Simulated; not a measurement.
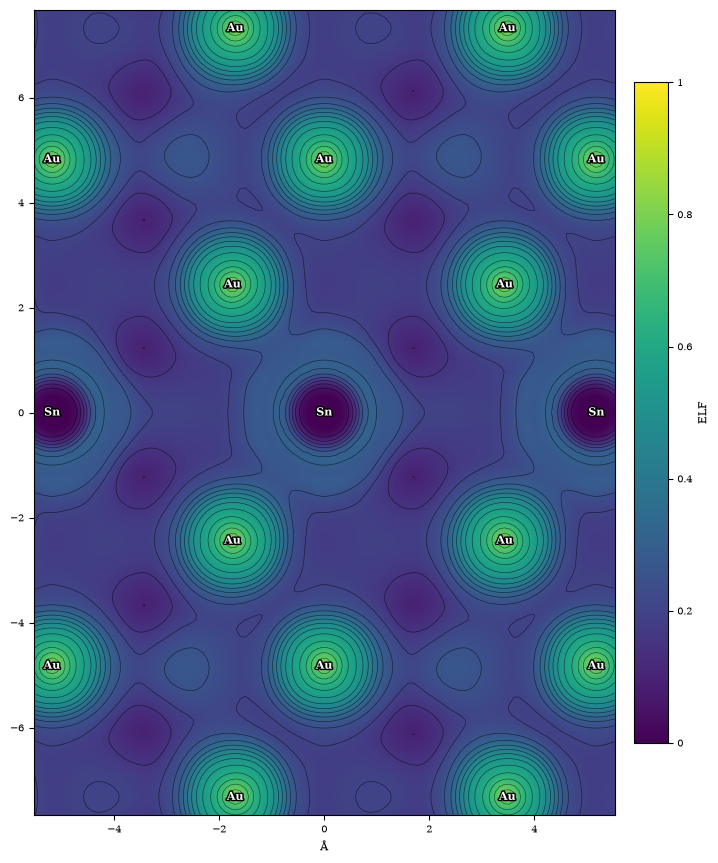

SnAu5. Electron localisation function on the (100) plane of the conventional cell.

Space group R32; computed without spin polarisation.

Computed with an electronic-structure code, DFT PBE, scalar-relativistic, plane waves, PAW.

Core electrons are frozen (PAW), and the valence fields are smoothed inside the atomic spheres.

Q: Interpret the plot.

A:
- Atoms in the plane: Sn and Au.
- Au–Au (2.95 Å): the ELF is about 0.20 at the midpoint (no shared electron pair shows on this line).
- Sn–Au (3.00 Å): the ELF is about 0.25 at the midpoint (no shared electron pair shows on this line).
- Au–Au (3.02 Å): the ELF is about 0.20 at the midpoint; no shared electron pair shows on this line.
- The features right at Au lie inside the PAW spheres, where the map follows smoothed inner orbitals and isn't to be read closely.

Q: Does the calculation give a band gap?

A: It has no gap at the Fermi level at this level of theory.

Timing: a run of the PBE cell relaxation behind this (6 atoms in its input) took 9.1 min of wall time on one thread of Arm Neoverse V1. The host was shared, so the time is rough. The program was a development build.
